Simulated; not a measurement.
**Run report: Sr$_{2}$CuO$_{3}$, single-point calculation (part 2 of 2)**

Sr$_{2}$CuO$_{3}$ (Immm, 12 atoms in the cell); DFT PBE+U, scalar-relativistic, plane waves, PAW, Ueff = 4 eV on Cu d, spin-polarised; cutoff 420 eV, 4×4×4 k-mesh, Gaussian smearing of 0.05 eV, collinear spins. The structure derives from an entry of the Crystallography Open Database.

Geometry of the input (Å; fractional positions):
```
1.7684  -1.9837  6.3791
1.7684  -1.9837  -6.3791
3.5365  3.9673  0.0000
Sr 0.3971  0.1029  0.2500
Sr 0.1029  -0.6029  0.2500
Cu -0.2500  -0.2500  0.2500
O  0.5941  -0.0941  0.2500
O  -0.0941  -0.4059  0.2500
O  -0.0000  -0.0000  0.0000
Sr 0.8971  0.6029  0.7500
Sr 0.6029  -0.1029  0.7500
Cu 0.2500  0.2500  0.7500
O  1.0941  0.4059  0.7500
O  0.4059  0.0941  0.7500
O  0.5000  0.5000  0.5000
```

What the program printed, continued:
```
the translation (0.5, 0.5, 0.5) carries every atom to within crystal.symmetry.tolerance of an atom of its element with the starting moment reversed, but both spin channels are solved: the SCF whose density it solves on was not solved under it
NSCF: frozen V_eff on 6 k-points
the translation (0.5, 0.5, 0.5) carries every atom to within crystal.symmetry.tolerance of an atom of its element with the starting moment reversed, but both spin channels are solved: the SCF whose density it solves on was not solved under it
NSCF: frozen V_eff on 9 k-points
the translation (0.5, 0.5, 0.5) carries every atom to within crystal.symmetry.tolerance of an atom of its element with the starting moment reversed, but both spin channels are solved: the SCF whose density it solves on was not solved under it
NSCF: frozen V_eff on 7 k-points
the translation (0.5, 0.5, 0.5) carries every atom to within crystal.symmetry.tolerance of an atom of its element with the starting moment reversed, but both spin channels are solved: the SCF whose density it solves on was not solved under it
NSCF: frozen V_eff on 9 k-points
the translation (0.5, 0.5, 0.5) carries every atom to within crystal.symmetry.tolerance of an atom of its element with the starting moment reversed, but both spin channels are solved: the SCF whose density it solves on was not solved under it
NSCF: frozen V_eff on 5 k-points
the translation (0.5, 0.5, 0.5) carries every atom to within crystal.symmetry.tolerance of an atom of its element with the starting moment reversed, but both spin channels are solved: the SCF whose density it solves on was not solved under it
NSCF: frozen V_eff on 4 k-points
the translation (0.5, 0.5, 0.5) carries every atom to within crystal.symmetry.tolerance of an atom of its element with the starting moment reversed, but both spin channels are solved: the SCF whose density it solves on was not solved under it
NSCF: frozen V_eff on 2 k-points
the translation (0.5, 0.5, 0.5) carries every atom to within crystal.symmetry.tolerance of an atom of its element with the starting moment reversed, but both spin channels are solved: the SCF whose density it solves on was not solved under it
NSCF: frozen V_eff on 3 k-points
the translation (0.5, 0.5, 0.5) carries every atom to within crystal.symmetry.tolerance of an atom of its element with the starting moment reversed, but both spin channels are solved: the SCF whose density it solves on was not solved under it
NSCF: frozen V_eff on 4 k-points
the translation (0.5, 0.5, 0.5) carries every atom to within crystal.symmetry.tolerance of an atom of its element with the starting moment reversed, but both spin channels are solved: the SCF whose density it solves on was not solved under it
NSCF: frozen V_eff on 5 k-points
the translation (0.5, 0.5, 0.5) carries every atom to within crystal.symmetry.tolerance of an atom of its element with the starting moment reversed, but both spin channels are solved: the SCF whose density it solves on was not solved under it
NSCF: frozen V_eff on 1 k-points
the translation (0.5, 0.5, 0.5) carries every atom to within crystal.symmetry.tolerance of an atom of its element with the starting moment reversed, but both spin channels are solved: the SCF whose density it solves on was not solved under it
NSCF: frozen V_eff on 4 k-points
the translation (0.5, 0.5, 0.5) carries every atom to within crystal.symmetry.tolerance of an atom of its element with the starting moment reversed, but both spin channels are solved: the SCF whose density it solves on was not solved under it
NSCF: frozen V_eff on 1 k-points
the translation (0.5, 0.5, 0.5) carries every atom to within crystal.symmetry.tolerance of an atom of its element with the starting moment reversed, but both spin channels are solved: the SCF whose density it solves on was not solved under it
NSCF: frozen V_eff on 5 k-points
the translation (0.5, 0.5, 0.5) carries every atom to within crystal.symmetry.tolerance of an atom of its element with the starting moment reversed, but both spin channels are solved: the SCF whose density it solves on was not solved under it
NSCF: frozen V_eff on 4 k-points
the translation (0.5, 0.5, 0.5) carries every atom to within crystal.symmetry.tolerance of an atom of its element with the starting moment reversed, but both spin channels are solved: the SCF whose density it solves on was not solved under it
NSCF: frozen V_eff on 4 k-points
the translation (0.5, 0.5, 0.5) carries every atom to within crystal.symmetry.tolerance of an atom of its element with the starting moment reversed, but both spin channels are solved: the SCF whose density it solves on was not solved under it
NSCF: frozen V_eff on 1 k-points
the translation (0.5, 0.5, 0.5) carries every atom to within crystal.symmetry.tolerance of an atom of its element with the starting moment reversed, but both spin channels are solved: the SCF whose density it solves on was not solved under it
NSCF: frozen V_eff on 2 k-points
the translation (0.5, 0.5, 0.5) carries every atom to within crystal.symmetry.tolerance of an atom of its element with the starting moment reversed, but both spin channels are solved: the SCF whose density it solves on was not solved under it
NSCF: frozen V_eff on 3 k-points
the translation (0.5, 0.5, 0.5) carries every atom to within crystal.symmetry.tolerance of an atom of its element with the starting moment reversed, but both spin channels are solved: the SCF whose density it solves on was not solved under it
SCF converged after 3 iterations
Magnetization: 0.0000 μB (57.0000 up, 57.0000 down)
Absolute magnetization: 1.3794 μB (∫|ρ↑−ρ↓|, with the PAW one-centre terms)
Spin contamination: 0.5618 ħ² per cell (⟨S²⟩ above its minimum at these occupations)
Per-site moments (μB) at R_I (Å): [(0.0025894961476302016, 1.036469190679109), (0.0025894961476303014, 1.0364691906791088), (0.4093663016431167, 0.8182686392310757), (0.06924075953780952, 0.8205921141523552), (0.06924075953780941, 0.8205921141523552), (-2.4248885324931504e-6, 0.8182686392310757), (-0.002589394485407371, 1.036467220287348), (-0.00258939448540733, 1.036467220287348), (-0.40936218029185056, 0.8182779344618463), (-0.06924173063825377, 0.8205958686328101), (-0.06924173063825398, 0.8205958686328098), (-2.4248885325277263e-6, 0.8182686392310757)]
Free energy (F): -30840.383850 eV
Harris-Foulkes:  -30840.383850 eV  (|F-HF|=1.20e-10)
Internal energy: -30840.383850 eV  (E = F + TS)
E sigma→0 (E₀):  -30840.383850 eV
Fermi energy:    9.629035 eV
--- Per-component energies (eV) ---
  E_band       = -1211.137812
  E_kinetic    = 2632.005989
  E_local      = -16247.769255  (includes V_loc(G=0)·N_el)
  E_nonlocal   = 1877.239289
  E_hartree    = 6643.467433
  E_xc         = -1320.416936
  E_vxc        = -1451.159931  (∫ρ·V_xc dr)
  E_hubbard    = 1.432715  (on-site DFT+U / exact-exchange correction)
  E_vhub       = -35.003754  (the Hubbard potential's part of the band-sum identity)
  E_paw        = -15048.575995  (= ΣΔE_a)
  E_vpaw       = -1273.399892  (= ΣTr[D̂ρ^β])
  E_aug_tail   = 0.015241  (compensation charges beyond the density's cutoff)
  E_ewald      = -9377.782330
  E_smearing   = -0.000000  (= −TS)
  E_closure    = 0.000000  (closes the sum)
  Σ components = -30840.383850   (vs F -30840.383850, Δ=0.00e0)
--- Forces (eV/Å), atoms counted from 1 ---
  atom   1  Sr     0.00000000    -0.00000000    -0.00060237
  atom   2  Sr     0.00000000     0.00000000     0.00060237
  atom   3  Cu     0.00000000     0.00000000     0.00000000
  atom   4  O      0.00000000    -0.00000000     0.00100469
  atom   5  O      0.00000000     0.00000000    -0.00100469
  atom   6  O      0.00000502    -0.00013135     0.00000000
  atom   7  Sr     0.00000000    -0.00000000    -0.00058157
  atom   8  Sr     0.00000000     0.00000000     0.00058157
  atom   9  Cu     0.00000000    -0.00000000     0.00000000
  atom  10  O      0.00000000    -0.00000000     0.00112199
  atom  11  O      0.00000000     0.00000000    -0.00112199
  atom  12  O     -0.00000502     0.00013135     0.00000000
  max |Σ_I F_I| component: 8.47e-22 eV/Å
--- Stress (GPa, compression-positive) ---
       -0.033161       0.000098       0.000000
        0.000098      -0.047582       0.000000
        0.000000       0.000000       0.008140
  P = ⅓ Tr σ = -0.0242 GPa (-0.242 kbar)
--- Band table (eV; the first three rows and the last of 48) ---
  k-point 0 ↑: bands = ["-103.0298", "-102.4787", "-60.5873", "-60.5673", "-60.0295", "-59.8959", "-59.8624", "-59.8241", "-23.9297", "-23.8436", "-23.8205", "-23.8026", "-8.4416", "-8.1579", "-7.5496", "-7.3972", "-7.3340", "-7.2265", "-6.3992", "-6.1352", "-6.0398", "-5.9990", "-5.8573", "-5.8412", "-5.7322", "-5.6530", "-5.6450", "-5.5962", "-5.5570", "-5.3607", "3.2509", "4.2362", "4.3609", "4.4875", "4.8637", "4.9096", "5.0762", "5.1787", "5.2986", "5.5733", "5.6579", "6.1149", "6.4409", "6.9754", "6.9925", "7.3280", "7.7164", "7.7343", "7.8294", "7.9445", "7.9634", "7.9655", "8.1211", "8.1340", "8.2880", "8.3168", "8.3774", "10.5065", "11.1202", "11.3647", "13.1247", "13.7229", "14.3564", "14.8712", "15.4128", "15.5055", "15.8363", "16.0880", "16.2478", "16.5151"]
  k-point 1 ↑: bands = ["-103.0298", "-102.4787", "-60.5873", "-60.5673", "-60.0295", "-59.8959", "-59.8624", "-59.8241", "-23.9129", "-23.8379", "-23.8356", "-23.8089", "-8.3890", "-8.2199", "-7.7124", "-7.5718", "-7.5357", "-7.4402", "-6.2959", "-6.0307", "-5.9616", "-5.8636", "-5.8583", "-5.7345", "-5.7099", "-5.5320", "-5.5028", "-5.4756", "-5.4145", "-5.3421", "3.4295", "4.2334", "4.3615", "4.5680", "4.7276", "4.8340", "4.8449", "5.1254", "5.1736", "5.4329", "5.5846", "6.2193", "6.2413", "6.8250", "6.9627", "7.0306", "7.6008", "7.6728", "7.7669", "7.8098", "7.8492", "7.9000", "8.0373", "8.0859", "8.1463", "8.1803", "8.5823", "10.3580", "11.7811", "11.8950", "13.6297", "14.2992", "14.4140", "15.0404", "15.4450", "15.8418", "16.0481", "16.2273", "16.2338", "16.6201"]
  k-point 2 ↑: bands = ["-103.0298", "-102.4787", "-60.5873", "-60.5673", "-60.0295", "-59.8959", "-59.8624", "-59.8241", "-23.8749", "-23.8720", "-23.8250", "-23.8223", "-8.3139", "-8.2941", "-7.8362", "-7.7267", "-7.6883", "-7.6008", "-6.1118", "-6.1104", "-5.9828", "-5.9788", "-5.7552", "-5.7512", "-5.4218", "-5.3982", "-5.3947", "-5.3566", "-5.2807", "-5.2436", "3.7411", "4.2792", "4.3034", "4.3858", "4.5085", "4.7756", "4.8312", "4.9016", "5.0689", "5.4174", "5.6477", "5.9579", "6.4703", "6.5726", "6.7644", "6.7681", "7.4294", "7.5238", "7.5920", "7.6516", "7.8914", "7.9056", "7.9258", "7.9674", "8.1186", "8.1551", "9.0140", "10.1478", "12.6288", "12.6902", "14.4037", "14.4200", "14.6273", "14.6489", "15.7080", "15.7096", "15.9523", "15.9600", "16.6631", "16.6728"]
  k-point 23 ↓: bands = ["-103.0297", "-102.4787", "-60.5873", "-60.5672", "-60.0294", "-59.8960", "-59.8625", "-59.8242", "-23.8588", "-23.8560", "-23.8412", "-23.8385", "-8.5064", "-8.4796", "-7.7441", "-7.6588", "-7.4195", "-7.2974", "-6.0506", "-6.0450", "-5.9570", "-5.9537", "-5.8941", "-5.8930", "-5.7903", "-5.7782", "-5.2980", "-5.2594", "-5.1465", "-5.1219", "3.7320", "4.3566", "4.4105", "4.4620", "4.5384", "4.7175", "4.8176", "4.9102", "5.0543", "5.4764", "5.5569", "5.8060", "6.5060", "6.6505", "6.8955", "6.9749", "7.3898", "7.4367", "7.4656", "7.4777", "7.6307", "7.6403", "7.8518", "7.8553", "8.3370", "8.3939", "9.1102", "10.2450", "12.8659", "12.9315", "14.1917", "14.1925", "14.8241", "14.8335", "15.8914", "15.9147", "15.9646", "15.9667", "16.4773", "16.4918"]
Occupation matrices written to [file]
--- Löwdin populations: 12 sites ---
  site symbol       q [e]    m [muB]
     0     Sr      8.3335     0.0020
     1     Sr      8.3335     0.0020
     2     Cu     18.1102     0.3560
     3      O      7.1984     0.0898
     4      O      7.1984     0.0898
     5      O      7.1307    -0.0000
     6     Sr      8.3335    -0.0020
     7     Sr      8.3335    -0.0020
     8     Cu     18.1102    -0.3560
     9      O      7.1984    -0.0898
    10      O      7.1984    -0.0898
    11      O      7.1307    -0.0000
  spilling = 0.012201 (of n_electrons = 114.000000)
--- Occupation matrices: 2 shells (run DFT+U table (all-electron-ortho-atomic); ε = 2.00e-4) ---
  Cu2 d_3D: site group C2h (2/m)
  Cu2 d_3D up     Tr n = 4.9210  λ = 0.957 0.971 0.997 0.998 0.998  [z2 0.89 Ag(1.00) | x2-y2 0.89 Ag(1.00) | yz 1.00 Bg(1.00) | xy 1.00 Ag(1.00) | xz 1.00 Bg(1.00)]
  Cu2 d_3D dn     Tr n = 4.5463  λ = 0.587 0.967 0.997 0.998 0.998  [z2 0.76 Ag(1.00) | x2-y2 0.76 Ag(1.00) | yz 1.00 Bg(1.00) | xy 1.00 Ag(1.00) | xz 1.00 Bg(1.00)]
  Cu8 d_3D: site group C2h (2/m)
  Cu8 d_3D up     Tr n = 4.5463  λ = 0.587 0.967 0.997 0.998 0.998  [z2 0.76 Ag(1.00) | x2-y2 0.76 Ag(1.00) | yz 1.00 Bg(1.00) | xy 1.00 Ag(1.00) | xz 1.00 Bg(1.00)]
  Cu8 d_3D dn     Tr n = 4.9210  λ = 0.957 0.971 0.997 0.998 0.998  [z2 0.89 Ag(1.00) | x2-y2 0.89 Ag(1.00) | yz 1.00 Bg(1.00) | xy 1.00 Ag(1.00) | xz 1.00 Bg(1.00)]
  Tr n, λ and their labels are of the run-group-symmetrised matrices; stabiliser: 8 of 16 elements of G0×{1,Θ} (closed), max defect 1.1e-5 at τ = 4.2e-5
```

File populations.tsv:
```
# site	symbol	l	j	q_up	q_dn
# orbitals = lowdin
# n_electrons = 114.000000
# spilling = 0.012201
# projection_atom_Sr: [Ar 3d10] 4s2 4p6 5s2
# projection_atom_Cu: [Ne] 3s2 3p6 3d10 4s1
# projection_atom_O: [He] 2s2 2p4
0	Sr	0_4S	-	0.980526	0.980453
0	Sr	0_5S	-	0.198508	0.197229
0	Sr	1_4P	-	2.988697	2.988052
1	Sr	0_4S	-	0.980526	0.980453
1	Sr	0_5S	-	0.198508	0.197229
1	Sr	1_4P	-	2.988697	2.988052
2	Cu	0_3S	-	0.997898	0.997911
2	Cu	0_4S	-	0.312724	0.326925
2	Cu	1_3P	-	2.998994	2.999146
2	Cu	2_3D	-	4.923456	4.553124
3	O	0_2S	-	0.940260	0.936481
3	O	1_2P	-	2.703849	2.617787
4	O	0_2S	-	0.940260	0.936481
4	O	1_2P	-	2.703849	2.617787
5	O	0_2S	-	0.935089	0.935088
5	O	1_2P	-	2.630250	2.630253
6	Sr	0_4S	-	0.980453	0.980526
6	Sr	0_5S	-	0.197229	0.198508
6	Sr	1_4P	-	2.988052	2.988697
7	Sr	0_4S	-	0.980453	0.980526
7	Sr	0_5S	-	0.197229	0.198508
7	Sr	1_4P	-	2.988052	2.988697
8	Cu	0_3S	-	0.997911	0.997898
8	Cu	0_4S	-	0.326926	0.312724
8	Cu	1_3P	-	2.999146	2.998994
8	Cu	2_3D	-	4.553133	4.923461
9	O	0_2S	-	0.936482	0.940260
9	O	1_2P	-	2.617787	2.703850
10	O	0_2S	-	0.936482	0.940260
10	O	1_2P	-	2.617787	2.703850
11	O	0_2S	-	0.935089	0.935088
11	O	1_2P	-	2.630250	2.630253
```

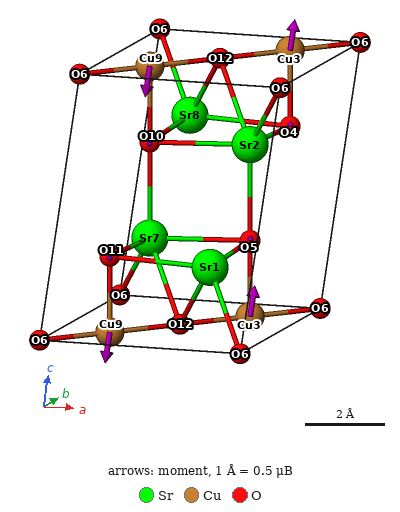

Magnetic moments of the sites as pink arrows (ball-and-stick view of the reduced cell, seen slightly off an axis; atoms are numbered from 1 in the order of the input); small moments hardly show. The run is collinear, so the axis drawn is arbitrary. Site moments: Cu3 (0.41 μB); Cu9 (−0.41 μB); O10, O11 (−0.07 μB); O4, O5 (0.07 μB). They are counted near the atoms and needn't add up to the moment of the cell.

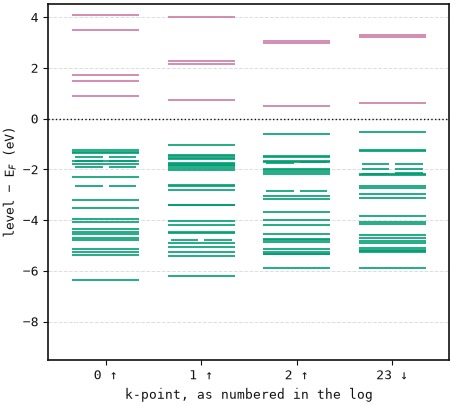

Kohn–Sham levels near the Fermi level (dotted) at the few k-points that the log prints; levels within 0.02 eV of each other stand side by side. Among these points the highest filled and lowest empty levels are 1.04 eV apart, which is the gap on the mesh.

Cost: the run behind this (12 atoms in its input, 3 SCF iterations) took 1.9 min on 8 threads of Intel Xeon Platinum 8259CL (Skylake/Cascade Lake), with a peak memory of 1.9 GiB. Command: `dft run input.yaml --threads 8 --pin off --max-ram 22528MiB --backend cpu --events-out ev --progress --plain --runs-dir out`. The host was shared, and the program was a development build.
